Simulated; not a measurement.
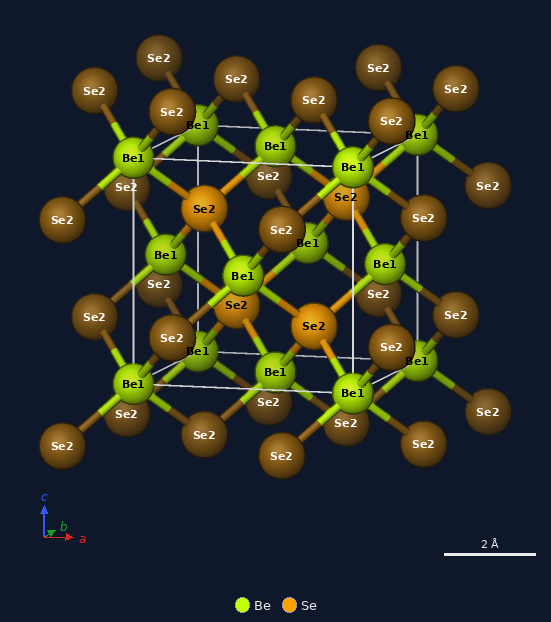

**Figure 1.** The starting structure (ball-and-stick view of the cell 4 times as large as that of the calculation, set on its symmetry axes, seen slightly off an axis; neighbours outside the cell are drawn fainter; atoms are numbered from 1 in the order of the input).

Geometry relaxation, with input and output: BeSe

The run: geometry relaxation of BeSe (F-43m, 2 atoms in the cell). Method and program: DFT, PBE, plane waves, PAW, no spin polarisation.

The structure derives from an entry of the Crystallography Open Database. Figures and captions count atoms from 1; the log counts them from 0 in places.

### What the program printed
```
Engine: dft, x86_64-unknown-linux-gnu
Pseudopotentials: kind: paw
Pseudopotential: Be, paw, valence charge 2, recommended cutoff 420 eV (normal), Be.paw
Pseudopotential: Se, paw, valence charge 16, recommended cutoff 420 eV (normal), Se.paw
Functional definition: PBE
  parameter kappa = 0.804
  parameter beta = 0.06672455060314922
  exchange = pbe_x(kappa = kappa, mu = beta*pi^2/3)
  correlation = pbe_c(beta = beta)
Crystal: 2 atoms, lattice volume = 32.581 Å³
Basis set: ecut = 420 eV, 609 PW (Γ), exchange–correlation on 48×48×48 points (8 copies of the dense FFT grid, shifted against one another)
Bands: 13, of which v1, the nominal top of the filled ones, is band 9 counted from 1 (8 counted from 0)
Symmetry: 24 space group operations
Space group: F-43m (ITA 216), of the structure as read, at distance tolerance 3.2e-5 Å
k-points: 8 of 64 (time reversal used)
Non-local potential: Be, projectors of the file, l = 0: 2, l = 1: 2, l = 2: 1
Non-local potential: Se, projectors of the file, l = 0: 2, l = 1: 2, l = 2: 3, l = 3: 1
PAW form: soft (Blöchl's): semilocal exchange-correlation on the pseudo side does not see the compensation charge
PAW one-centre angular grid: Be, 110 points (default); XC on 64 Gauss nodes
PAW one-centre angular grid: Se, 590 points (default); XC on 64 Gauss nodes
Initial density: superposition of atomic densities (neutral atoms: chi_scale 0, normalization atom), corrected by the library's trained network
Initial wavefunctions: pseudopotential atomic-orbital guess
Functional: x = pbe(κ = 0.804, μ = 0.2195149727645171), c = pbe(β = 0.06672455060314922)
SCF iter   1: F=—  HF=-5563.335183 eV  |F-HF|=—  |Δ(HF+E_count)|=         —  Δρ=1.21e-3  dr2=6.59e-4  ethr=1.77e-3  ⟨swp⟩=6.6  Hψ=650  notcnv=0
preconditioner: auto → none  [insulator: Δε(μ)=2.533 eV  Ē_g=12.344 eV  σ=0.020 eV  W_gap=1.00  n_scr=8 (ndim 8)  ℏωp=18.4 eV  f_vac=0.008  D(μ)=0.00/eV (n_scr^D=0)  ε∞_Penn≈3.2]
SCF iter   2: F=—  HF=-5563.335047 eV  |F-HF|=—  |Δ(HF+E_count)|=   1.36e-4  Δρ=5.38e-4  dr2=8.35e-5  ethr=3.66e-6  ⟨swp⟩=2.6  Hψ=264  notcnv=0
SCF iter   3: F=—  HF=-5563.335045 eV  |F-HF|=—  |Δ(HF+E_count)|=   1.60e-6  Δρ=2.54e-4  dr2=1.28e-5  ethr=4.64e-7  ⟨swp⟩=2.0  Hψ=171  notcnv=0
SCF iter   4: F=—  HF=-5563.335055 eV  |F-HF|=—  |Δ(HF+E_count)|=   9.68e-6  Δρ=6.16e-5  dr2=1.84e-6  ethr=7.13e-8  ⟨swp⟩=2.8  Hψ=176  notcnv=0
SCF iter   5: F=—  HF=-5563.335054 eV  |F-HF|=—  |Δ(HF+E_count)|=   5.14e-7  Δρ=1.58e-5  dr2=1.13e-7  ethr=1.02e-8  ⟨swp⟩=2.0  Hψ=126  notcnv=0
SCF iter   6: F=-5563.335054 eV  HF=-5563.335054 eV  |F-HF|=2.32e-9  |Δ(HF+E_count)|=   2.84e-8  Δρ=2.37e-6  dr2=2.16e-9  ethr=5.56e-10  ⟨swp⟩=8.0  Hψ=674  notcnv=0
SCF 1 converged in 6 iterations: F = -5563.335054 eV  dr2 = 2.16e-9
  greatest PAW one-centre occupation: 1.000 electrons in one spin orbital (limit 2), on the Se atom at site 1 (counted from 0), in its partial waves of l = 2
relax step   1: F+E_penalty+E_count = -5563.33505441 eV  Δ(F+E_penalty+E_count) = +0.000e0 eV  max|allowed force component| = 2.481e-16 eV/Å  Δτ_max = 0.0000 Å  P = +5.927 GPa  Ω = 32.581 Å³  (6 SCF iters, dr2 threshold 1.00e-7 eV, accepted)
Crystal: 2 atoms, lattice volume = 34.347 Å³
Basis set: ecut = 420 eV, 645 PW (Γ), exchange–correlation on 48×48×48 points (8 copies of the dense FFT grid, shifted against one another)
Initial density: handed on by an earlier stage of this run
Initial wavefunctions: those handed on with the density
iter 1 solved again at ethr=4.30e-5 eV; its pass at ethr=3.10e-3 eV (dr2=7.75e-3 eV) is discarded
SCF iter   1: F=—  HF=-5563.375651 eV  |F-HF|=—  |Δ(HF+E_count)|=         —  Δρ=3.74e-3  dr2=7.77e-3  ethr=4.30e-5  ⟨swp⟩=1.5  Hψ=760  notcnv=0
preconditioner: auto → none  [insulator: Δε(μ)=2.660 eV  Ē_g=12.026 eV  σ=0.020 eV  W_gap=1.00  n_scr=14 (ndim 8)  ℏωp=17.9 eV  f_vac=0.020  D(μ)=0.00/eV (n_scr^D=0)  ε∞_Penn≈3.2]
SCF iter   2: F=—  HF=-5563.373599 eV  |F-HF|=—  |Δ(HF+E_count)|=   2.05e-3  Δρ=1.25e-3  dr2=8.88e-4  ethr=4.30e-5  ⟨swp⟩=2.2  Hψ=144  notcnv=0
SCF iter   3: F=—  HF=-5563.373508 eV  |F-HF|=—  |Δ(HF+E_count)|=   9.14e-5  Δρ=3.14e-4  dr2=3.56e-5  ethr=4.93e-6  ⟨swp⟩=2.1  Hψ=187  notcnv=0
SCF iter   4: F=—  HF=-5563.373521 eV  |F-HF|=—  |Δ(HF+E_count)|=   1.32e-5  Δρ=1.03e-4  dr2=3.29e-6  ethr=1.98e-7  ⟨swp⟩=2.0  Hψ=176  notcnv=0
SCF iter   5: F=—  HF=-5563.373524 eV  |F-HF|=—  |Δ(HF+E_count)|=   3.18e-6  Δρ=3.38e-5  dr2=2.80e-7  ethr=1.83e-8  ⟨swp⟩=2.1  Hψ=141  notcnv=0
SCF iter   6: F=-5563.373525 eV  HF=-5563.373525 eV  |F-HF|=3.19e-9  |Δ(HF+E_count)|=   4.95e-7  Δρ=2.50e-6  dr2=1.22e-9  ethr=1.11e-9  ⟨swp⟩=9.1  Hψ=717  notcnv=0
SCF 2 converged in 6 iterations: F = -5563.373525 eV  dr2 = 1.22e-9
relax step   2: F+E_penalty+E_count = -5563.37352489 eV  Δ(F+E_penalty+E_count) = -3.847e-2 eV  max|allowed force component| = 3.928e-17 eV/Å  Δτ_max = 0.0000 Å  P = +1.274 GPa  Ω = 34.347 Å³  energy of the carried Pulay correction = -1.517e-4 eV  (6 SCF iters, dr2 threshold 2.00e-7 eV, accepted)
Crystal: 2 atoms, lattice volume = 34.864 Å³
Basis set: ecut = 420 eV, 701 PW (Γ), exchange–correlation on 48×48×48 points (8 copies of the dense FFT grid, shifted against one another)
iter 1 solved again at ethr=3.34e-6 eV; its pass at ethr=3.10e-3 eV (dr2=6.01e-4 eV) is discarded
SCF iter   1: F=—  HF=-5563.375848 eV  |F-HF|=—  |Δ(HF+E_count)|=         —  Δρ=1.01e-3  dr2=5.80e-4  ethr=3.34e-6  ⟨swp⟩=2.1  Hψ=733  notcnv=0
preconditioner: auto → none  [insulator: Δε(μ)=2.677 eV  Ē_g=11.922 eV  σ=0.020 eV  W_gap=1.00  n_scr=14 (ndim 8)  ℏωp=17.8 eV  f_vac=0.015  D(μ)=0.00/eV (n_scr^D=0)  ε∞_Penn≈3.2]
SCF iter   2: F=—  HF=-5563.375691 eV  |F-HF|=—  |Δ(HF+E_count)|=   1.57e-4  Δρ=3.42e-4  dr2=6.67e-5  ethr=3.22e-6  ⟨swp⟩=1.9  Hψ=121  notcnv=0
SCF iter   3: F=—  HF=-5563.375703 eV  |F-HF|=—  |Δ(HF+E_count)|=   1.15e-5  Δρ=7.33e-5  dr2=1.72e-6  ethr=3.71e-7  ⟨swp⟩=2.0  Hψ=136  notcnv=0
SCF iter   4: F=-5563.375703 eV  HF=-5563.375703 eV  |F-HF|=1.34e-7  |Δ(HF+E_count)|=   5.87e-7  Δρ=2.48e-5  dr2=1.92e-7  ethr=1.11e-9  ⟨swp⟩=11.5  Hψ=942  notcnv=0
SCF 3 converged in 4 iterations: F = -5563.375703 eV  dr2 = 1.92e-7
relax step   3: F+E_penalty+E_count = -5563.37570346 eV  Δ(F+E_penalty+E_count) = -2.179e-3 eV  max|allowed force component| = 5.027e-17 eV/Å  Δτ_max = 0.0000 Å  P = +0.115 GPa  Ω = 34.864 Å³  energy of the carried Pulay correction = -1.946e-4 eV  (4 SCF iters, dr2 threshold 2.00e-7 eV, accepted)
Crystal: 2 atoms, lattice volume = 34.916 Å³
iter 1 solved again at ethr=3.29e-8 eV; its pass at ethr=3.10e-3 eV (dr2=5.92e-6 eV) is discarded
SCF iter   1: F=—  HF=-5563.375703 eV  |F-HF|=—  |Δ(HF+E_count)|=         —  Δρ=9.97e-5  dr2=5.73e-6  ethr=3.29e-8  ⟨swp⟩=2.1  Hψ=722  notcnv=0
preconditioner: auto → none  [insulator: Δε(μ)=2.675 eV  Ē_g=11.909 eV  σ=0.020 eV  W_gap=1.00  n_scr=14 (ndim 8)  ℏωp=17.8 eV  f_vac=0.013  D(μ)=0.00/eV (n_scr^D=0)  ε∞_Penn≈3.2]
SCF iter   2: F=—  HF=-5563.375719 eV  |F-HF|=—  |Δ(HF+E_count)|=   1.56e-5  Δρ=3.94e-5  dr2=8.80e-7  ethr=3.18e-8  ⟨swp⟩=1.2  Hψ=108  notcnv=0
SCF iter   3: F=-5563.375719 eV  HF=-5563.375719 eV  |F-HF|=1.85e-8  |Δ(HF+E_count)|=   1.78e-7  Δρ=9.15e-6  dr2=1.81e-8  ethr=1.83e-10  ⟨swp⟩=6.0  Hψ=631  notcnv=0
SCF 4 converged in 3 iterations: F = -5563.375719 eV  dr2 = 1.81e-8
relax step   4: F+E_penalty+E_count = -5563.37571883 eV  Δ(F+E_penalty+E_count) = -1.536e-5 eV  max|allowed force component| = 2.927e-17 eV/Å  Δτ_max = 0.0000 Å  P = +0.004 GPa  Ω = 34.916 Å³  energy of the carried Pulay correction = -1.989e-4 eV  (3 SCF iters, dr2 threshold 3.29e-8 eV, accepted)
Basis set: ecut = 420 eV, 701 PW (Γ), exchange–correlation on 50×50×50 points (8 copies of the dense FFT grid, shifted against one another)
Initial wavefunctions: pseudopotential atomic-orbital guess (no wavefunctions were taken with the density)
iter 1 solved again at ethr=5.65e-7 eV; its pass at ethr=3.10e-3 eV (dr2=1.02e-4 eV) is discarded
SCF iter   1: F=—  HF=-5563.369727 eV  |F-HF|=—  |Δ(HF+E_count)|=         —  Δρ=1.07e-3  dr2=1.02e-5  ethr=5.65e-7  ⟨swp⟩=2.0  Hψ=889  notcnv=0
preconditioner: auto → none  [insulator: Δε(μ)=2.684 eV  Ē_g=11.911 eV  σ=0.020 eV  W_gap=1.00  n_scr=14 (ndim 8)  ℏωp=17.8 eV  f_vac=0.012  D(μ)=0.00/eV (n_scr^D=0)  ε∞_Penn≈3.2]
SCF iter   2: F=—  HF=-5563.374414 eV  |F-HF|=—  |Δ(HF+E_count)|=   4.69e-3  Δρ=5.36e-4  dr2=2.40e-6  ethr=5.65e-8  ⟨swp⟩=2.0  Hψ=152  notcnv=0
SCF iter   3: F=—  HF=-5563.375862 eV  |F-HF|=—  |Δ(HF+E_count)|=   1.45e-3  Δρ=1.23e-4  dr2=2.42e-7  ethr=1.33e-8  ⟨swp⟩=2.0  Hψ=135  notcnv=0
SCF iter   4: F=—  HF=-5563.375941 eV  |F-HF|=—  |Δ(HF+E_count)|=   7.99e-5  Δρ=1.66e-5  dr2=1.77e-8  ethr=1.34e-9  ⟨swp⟩=2.1  Hψ=176  notcnv=0
SCF iter   5: F=—  HF=-5563.375943 eV  |F-HF|=—  |Δ(HF+E_count)|=   1.30e-6  Δρ=1.70e-6  dr2=6.74e-10  ethr=9.84e-11  ⟨swp⟩=2.0  Hψ=176  notcnv=0
SCF iter   6: F=—  HF=-5563.375943 eV  |F-HF|=—  |Δ(HF+E_count)|=   3.78e-9  Δρ=2.54e-7  dr2=3.59e-11  ethr=3.74e-12  ⟨swp⟩=2.0  Hψ=133  notcnv=0
SCF iter   7: F=-5563.375943 eV  HF=-5563.375943 eV  |F-HF|=5.46e-12  |Δ(HF+E_count)|=  9.73e-11  Δρ=1.12e-7  dr2=7.31e-12  ethr=1.00e-12  ⟨swp⟩=5.0  Hψ=378  notcnv=0
SCF 5 converged in 7 iterations: F = -5563.375943 eV  dr2 = 7.31e-12
relax step   5: F+E_penalty+E_count = -5563.37594279 eV  Δ(F+E_penalty+E_count) = -2.240e-4 eV  max|allowed force component| = 5.325e-17 eV/Å  Δτ_max = 0.0000 Å  P = +0.008 GPa  Ω = 34.916 Å³  stress off target by 8.03e-3 GPa  SCF on the basis re-selected at this cell (its energy is not comparable with the rows above)  (7 SCF iters)
```

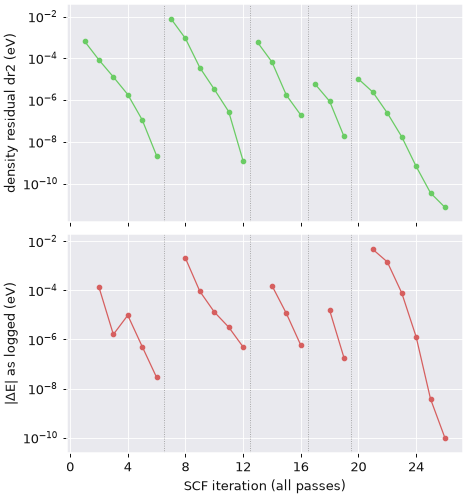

**Figure 2.** Convergence of the self-consistent field: density residual dr2 and size of the energy change against the SCF iteration. The dotted lines part the SCF passes of the relaxation: geometry steps, rejected trials and re-solves on a re-selected basis. The 5 passes take 3 to 7 iterations each, 26 in all.

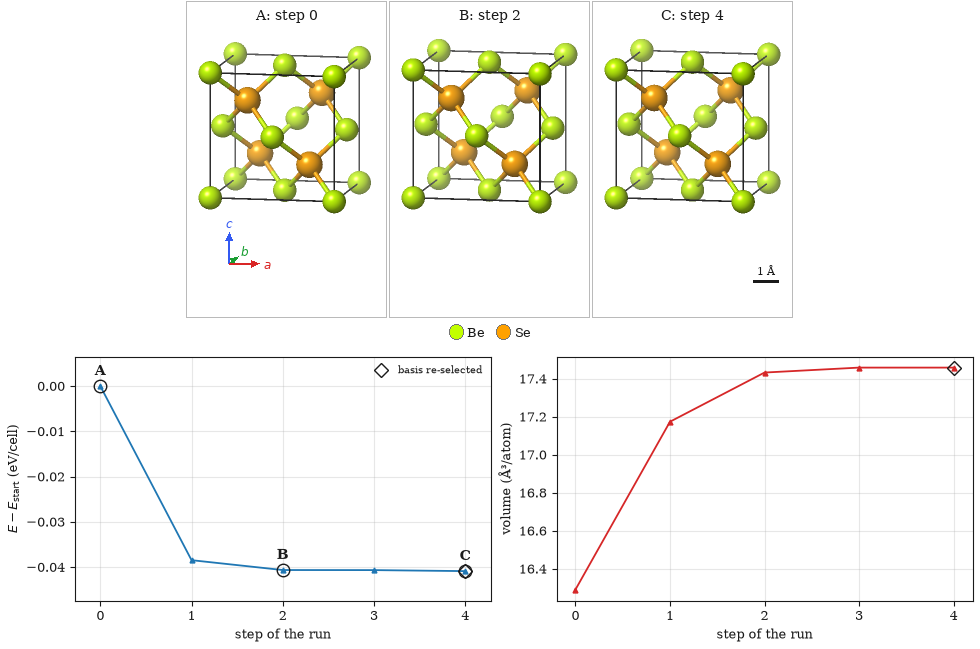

**Figure 3.** Frames of the relaxation (ball-and-stick view of the cell 4 times as large as that of the calculation, set on its symmetry axes, seen slightly off an axis) above the curves, on which the letters mark them (the first geometry is step 0 here and step 1 in the log).

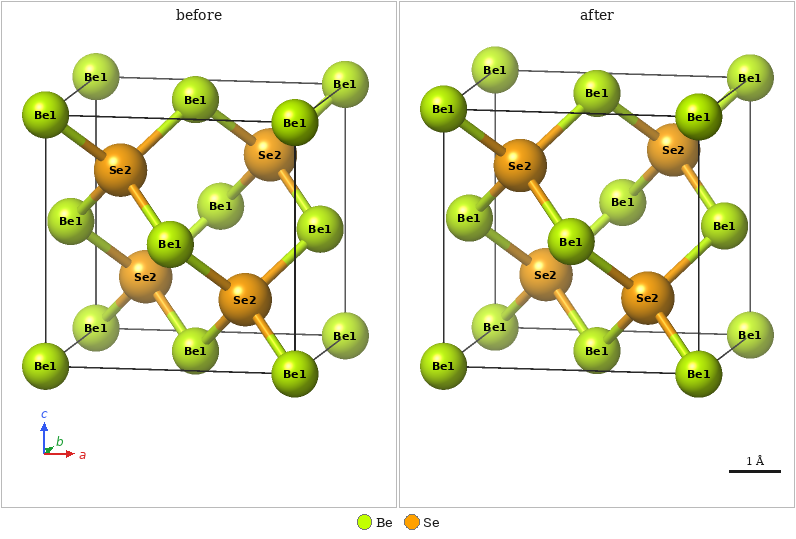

**Figure 4.** Before (left) and after (right) the relaxation, at one scale (ball-and-stick view of the cell 4 times as large as that of the calculation, set on its symmetry axes, seen slightly off an axis). The atoms keep their places relative to the cell (all moves are under 0.005 Å). The volume changes by +7.2 %, with a = b = c 5.070 → 5.188 Å (+2.3 %). Among the contacts that change: Be1–Se2 2.195 → 2.247 Å. The space group stays F-43m (No. 216). Over 3 geometry steps the energy falls by 40.7 meV per cell of the calculation. All forces vanish by symmetry, so only the cell relaxes. Pressure: 5.93 GPa at the start and 0.01 GPa at the end. A last SCF at the same geometry on a re-selected plane-wave basis shifts the energy by −0.2 meV per cell of the calculation. (Atoms are counted from 1 in the order of the input.)

```
basis re-selected at this cell: Δ(F+E_penalty+E_count) = -2.240e-4 eV, ΔP = +0.004 GPa vs the last step (what re-selecting the basis moved, of the pressure what is left beyond the Pulay correction that the steps carried, after the strain that the cell walked since its last selection, with what the two solves' SCF thresholds leave and, on support functions, any second-order correction that the steps lacked; it is no measure of the basis error at this ecutwfc). The dense FFT grid was sized anew with the basis: this SCF ran on 25×25×25 points, the steps before it on 24×24×24, so part of this shift can come from that change (see relax.cell in the input reference). This SCF's stress stands 8.03e-3 GPa from its target on what of the cell is left free (relax.cell.stress_tol is 5.00e-2 GPa) and its largest allowed force component is 5.33e-17 eV/Å (relax.f_tol is 5.00e-3 eV/Å): within both
SCF converged after 7 iterations
Free energy (F): -5563.375943 eV
Harris-Foulkes:  -5563.375943 eV  (|F-HF|=5.46e-12)
Internal energy: -5563.375943 eV  (E = F + TS)
E sigma→0 (E₀):  -5563.375943 eV
Fermi energy:    8.003260 eV
--- Per-component energies (eV) ---
  E_band       = -387.504084
  E_kinetic    = 138.918823
  E_local      = -2547.169555  (includes V_loc(G=0)·N_el)
  E_nonlocal   = -592.010368
  E_hartree    = 1256.634265
  E_xc         = -123.931715
  E_vxc        = -118.987121  (∫ρ·V_xc dr)
  E_paw        = -1970.382670  (= ΣΔE_a)
  E_vpaw       = 218.476070  (= ΣTr[D̂ρ^β])
  E_aug_tail   = -0.000560  (compensation charges beyond the density's cutoff)
  E_ewald      = -1725.434163
  E_smearing   = -0.000000  (= −TS)
  E_closure    = 0.000000  (closes the sum)
  Σ components = -5563.375943   (vs F -5563.375943, Δ=0.00e0)
--- Forces (eV/Å), atoms counted from 1 ---
  atom   1  Be     0.00000000    -0.00000000    -0.00000000
  atom   2  Se    -0.00000000    -0.00000000     0.00000000
  max |Σ_I F_I| component: 1.06e-16 eV/Å
--- Stress (GPa, compression-positive) ---
        0.008027      -0.000000       0.000000
       -0.000000       0.008027       0.000000
       -0.000000       0.000000       0.008027
  P = ⅓ Tr σ = 0.0080 GPa (0.080 kbar)
--- Band table (eV; the first three rows and the last of 8) ---
  k-point 0: bands = ["-39.9453", "-39.9453", "-39.9453", "-39.9398", "-39.9398", "-6.9690", "6.6661", "6.6661", "6.6661", "10.8402", "11.6751", "11.6751", "11.6751"]
  k-point 1: bands = ["-39.9451", "-39.9450", "-39.9450", "-39.9397", "-39.9397", "-6.4214", "3.3485", "6.0637", "6.0637", "11.0615", "12.5491", "12.5491", "14.8318"]
  k-point 2: bands = ["-39.9448", "-39.9446", "-39.9446", "-39.9396", "-39.9396", "-5.6880", "1.1195", "5.6261", "5.6261", "10.9046", "12.6292", "12.6292", "16.6015"]
  k-point 7: bands = ["-39.9447", "-39.9447", "-39.9438", "-39.9399", "-39.9394", "-5.2189", "2.3565", "2.9917", "3.4896", "12.7856", "13.6982", "14.0400", "14.5386"]
--- Relaxed structure (4 steps of the walk, 4 accepted, 1 SCFs on fresh bases) ---
  F+E_penalty+E_count = -5563.37594279 eV   max|allowed force component| = 5.325e-17 eV/Å   (the final SCF, on the basis selected at the relaxed cell)
  cell:  # Å, volume = 34.9165 Å³
    - [-1.4808424970602812e-34, 2.594179970817284, 2.594179970817284]
    - [2.594179970817284, 4.4377505799000035e-33, 2.594179970817284]
    - [2.594179970817284, 2.594179970817284, 4.178205066974384e-33]
  atoms:
    - { symbol: Be, position: [-9.29884814536079e-34, 1.3113354363287513e-33, 8.412489854058314e-34] }
    - { symbol: Se, position: [0.25, 0.25, 0.25] }
```

### Trajectory as extended XYZ (Å, eV, eV/Å), 5 frames, from step=1 to step=5
```
2
Lattice="0.0000 2.5350 2.5350 2.5350 0.0000 2.5350 2.5350 2.5350 0.0000" Properties=species:S:1:pos:R:3:forces:R:3 step=1 energy=-5563.33505 pressure_GPa=5.93
Be    0.0000    0.0000    0.0000    0.0000   0.0000   0.0000
Se    1.2675    1.2675    1.2675    0.0000   0.0000   0.0000
2
Lattice="0.0000 2.5800 2.5800 2.5800 0.0000 2.5800 2.5800 2.5800 0.0000" Properties=species:S:1:pos:R:3:forces:R:3 step=2 energy=-5563.37352 pressure_GPa=1.27
Be    0.0000    0.0000    0.0000    0.0000   0.0000   0.0000
Se    1.2900    1.2900    1.2900    0.0000   0.0000   0.0000
2
Lattice="0.0000 2.5929 2.5929 2.5929 0.0000 2.5929 2.5929 2.5929 0.0000" Properties=species:S:1:pos:R:3:forces:R:3 step=3 energy=-5563.37570 pressure_GPa=0.11
Be    0.0000    0.0000    0.0000    0.0000   0.0000   0.0000
Se    1.2964    1.2964    1.2964    0.0000   0.0000   0.0000
2
Lattice="0.0000 2.5942 2.5942 2.5942 0.0000 2.5942 2.5942 2.5942 0.0000" Properties=species:S:1:pos:R:3:forces:R:3 step=4 energy=-5563.37572 pressure_GPa=0.00
Be    0.0000    0.0000    0.0000    0.0000   0.0000   0.0000
Se    1.2971    1.2971    1.2971    0.0000   0.0000   0.0000
2
Lattice="0.0000 2.5942 2.5942 2.5942 0.0000 2.5942 2.5942 2.5942 0.0000" Properties=species:S:1:pos:R:3:forces:R:3 step=5 energy=-5563.37594 pressure_GPa=0.01
Be    0.0000    0.0000    0.0000    0.0000   0.0000   0.0000
Se    1.2971    1.2971    1.2971    0.0000   0.0000   0.0000
```

The run was set up as follows.

### Input file
```yaml
crystal:
  lattice:
    - [0.0, 2.535, 2.535]
    - [2.535, 0.0, 2.535]
    - [2.535, 2.535, 0.0]
  atoms:
    - { symbol: Be, position: [0.0, 0.0, 0.0] }
    - { symbol: Se, position: [0.25, 0.25, 0.25] }
basis:
  ecutwfc: 420
kpoints:
  mp_grid: { grid: [4, 4, 4] }
hamiltonian:
  xc: pbe
scf:
  occupations: { method: gaussian, width: 0.02 }
output:
  forces: true
  stress: true
  eigenvalues: true
  write_density: true
  write_potential: true
  elf: true
  volumetric_format: npy
relax:
  adjacent_minimum: "off"
  f_tol: 0.005
  max_steps: 80
  cell: { stress_tol: 0.05 }
```

Command:
```bash
dft run input.yaml --threads 1 --pin off --max-ram 2560MiB --backend cpu --events-out ev --progress --plain --runs-dir out
```

### Summary

- outcome: converged
- space group (tolerance 0.01 Å): F-43m (216)
- electrons treated: 18
- free energy: −5563.3759 eV
- Fermi energy: 8.003 eV
- gap on the k-point mesh: 2.67 eV
- pressure: 0.01 GPa
- final volume: 34.92 Å³
- largest force (length of the vector) at the end: under 0.001 eV/Å
- final cell: a = 3.669 Å, b = 3.669 Å, c = 3.669 Å, α = 60.00°, β = 60.00°, γ = 60.00°
- hardware: 1 thread of AMD EPYC (Zen 3), 189 GiB of memory available, shared host
- wall time: 4.9 s
- peak memory: 0.32 GiB

### Remarks

These settings are looser than, or depart from, a standard set-up, so the numbers are not reference values for this system.
